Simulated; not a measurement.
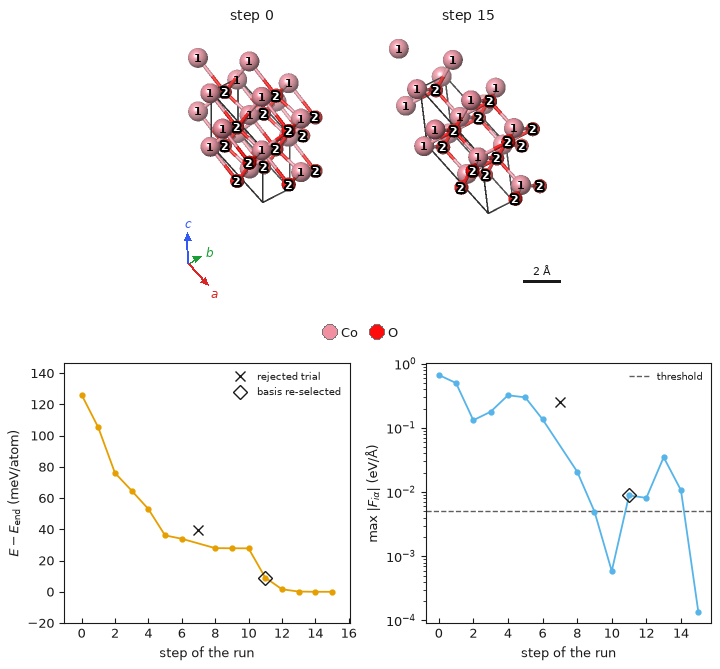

First and last geometry of a relaxation of solid CoO (set up in P1), with the history of the run. The picture is a ball-and-stick view of the larger cell on standard axes (2 times the calculation's cell), seen slightly off an axis.

Case: cure: more steps.

All numbers below come from DFT PBEsol, scalar-relativistic, plane waves, PAW. (plane-wave cutoff 420 eV; k-point mesh 12 × 12 × 12; occupations gaussian; smearing width 0.1 eV; collinear spin; cell and atoms relaxed; force threshold 0.005 eV/Å; at most 100 steps)

> Read the history and describe the run.

The run was cut off at its time limit before the relaxation converged, so the last structure is only a point on the way. The largest moves relative to the cell, 0.15 Å, are those of Co1 and O2. Co1 goes along [−1 0 −1]. By element the largest moves are Co 0.15 Å, O 0.15 Å. The volume changes by −0.5 %, with a 4.247 → 5.053 Å (+19.0 %), b 4.247 → 3.885 Å (−8.5 %), c 2.996 → 3.186 Å (+6.4 %), α 90.4° → 90.0°, β 134.9° → 142.4°, γ 89.7° → 90.0°. Some distances before and after: Co1–O2 2.392 → 3.077 Å, Co1–O2 (another image) 2.321 → 2.019 Å, Co1–O2 (another image) 2.155 → 2.019 Å, Co1–O2 (another image) 1.872 → 1.976 Å. Among the angles between lasting bonds that change: O2–Co1–O2 165.8° → 148.3°, Co1–O2–Co1 165.8° → 148.3°, O2–Co1–O2 90.5° → 105.8°. Within 0.06 Å the space group is Cm at the start and I4mm at the end; at a tighter tolerance it can be lower. After 13 accepted moves (15 points after the start) the energy has fallen by 126 meV per atom. Largest force component: 0.67 eV/Å at the start, 0.00014 eV/Å at the end. The pressure goes from −1.36 to 0.03 GPa. The line search rejected the trial step at point 7 of the run, counted from 0. The SCF was repeated once at an unchanged geometry on a basis and grid sized afresh for the cell, which shifted the energy by 18.7 meV per atom at most.

Cost: the PBEsol cell relaxation behind this (2 atoms in its input) was stopped at its time limit after 13 min of wall time on one thread of Intel Xeon 6975P-C (Granite Rapids), with a peak memory of 0.96 GiB. The command was `dft run input.yaml --threads 1 --pin off --max-ram 2560MiB --backend cpu --events-out ev --progress --plain --runs-dir out`. The host was shared with other jobs. The program was a development build.
